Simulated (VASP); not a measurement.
```
K I
1.0
     4.29109    0.00000    0.00000
     0.00000    4.29109    0.00000
     0.00000    0.00000    4.18424
K I
1 1
Direct
  0.00000 0.00000 0.00000
  0.50000 0.50000 0.50000
```

Space group P4/mmm; a cell that goes back to a database of computed crystals (as listed there, or changed since), not necessarily the ambient phase; started from the database structure prototype, which need not be the ambient phase; changed on purpose from its base cell (uniaxial z strain -2.5%).

Level of theory: VASP, DFT, r2SCAN, plane waves, PAW.

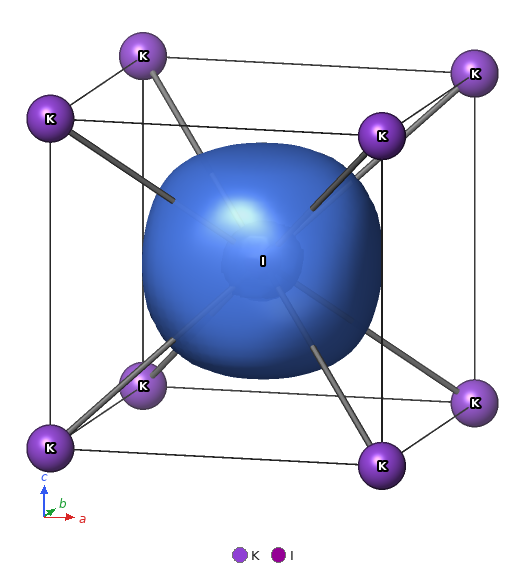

KI. Isosurface of the ELF at 0.75 (blue), seen slightly off an axis. Only the valence region is drawn (cores and ρ < 0.01 e/Å³ removed). Sticks mark near contacts.

In a PAW calculation such maps are meaningful between the atoms, not at the nuclei.

What do the ELF domains correspond to?

At this value the surface marks out one region wrapped around I (its valence shell), counted in one cell of 2 atoms. Regions shared between cells count once. Profiles from the grid: K–I (3.69 Å): the ELF is about 0.25 at the midpoint and 0 at its lowest between the atoms (a closed-shell, largely ionic contact).

Metal or insulator at this level of theory?

It is gapped, with a Kohn–Sham gap of 4.0 eV at the computed k-points, an upper bound to the gap of this method.

The r2SCAN single point behind this (2 atoms in its input) took 76 s of wall time on one MPI rank of Intel Xeon Platinum 8488C. Command: `mpirun -np 1 vasp_std`. The host was shared with other jobs, which can slow a run.
